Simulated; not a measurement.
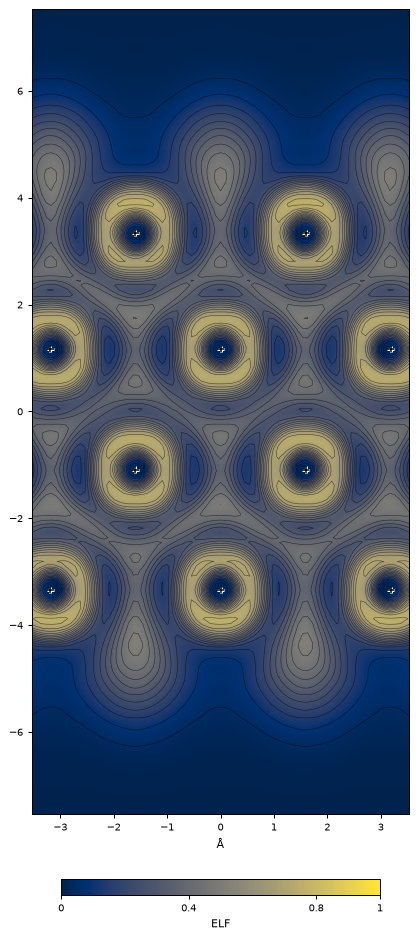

The electron localisation function on a plane through atoms (crosses mark nuclei in the plane).

The calculation used DFT PBE, scalar-relativistic, plane waves, PAW.

Candidates:
A. W16N (slab), a = 5.51 Å, b = 5.51 Å, c = 25.75 Å, α = 90.00°, β = 90.00°, γ = 109.47°. Relaxed with some atoms or directions held in place (force components of up to 0.7 eV/Å remain); computed without spin polarisation.
B. W (slab), a = 5.51 Å, b = 5.51 Å, c = 23.75 Å, α = 90.00°, β = 90.00°, γ = 109.47°. Relaxed with some atoms or directions held in place (force components of up to 0.6 eV/Å remain).
C. CsFe2As2 (slab), a = 3.77 Å, b = 3.77 Å, c = 28.03 Å, α = 90.00°, β = 90.00°, γ = 90.00°. Spin-polarised.

Which candidate gave the map?

Answer. Candidate B: W on the (11̄0) plane of the calculation cell, a cut from vacuum to vacuum, which holds W. W–W (2.69 Å): the ELF is about 0.40 at the midpoint. W–W (2.76 Å): the ELF is about 0.40 at the midpoint.

Cost: 3 timed runs behind this (PBE relaxation; inputs of 10 to 17 atoms) took 3.1 to 6.9 min of wall time each, on 2 to 4 threads of various Intel Xeon processors. The hosts were shared with other jobs. The program was a development build.
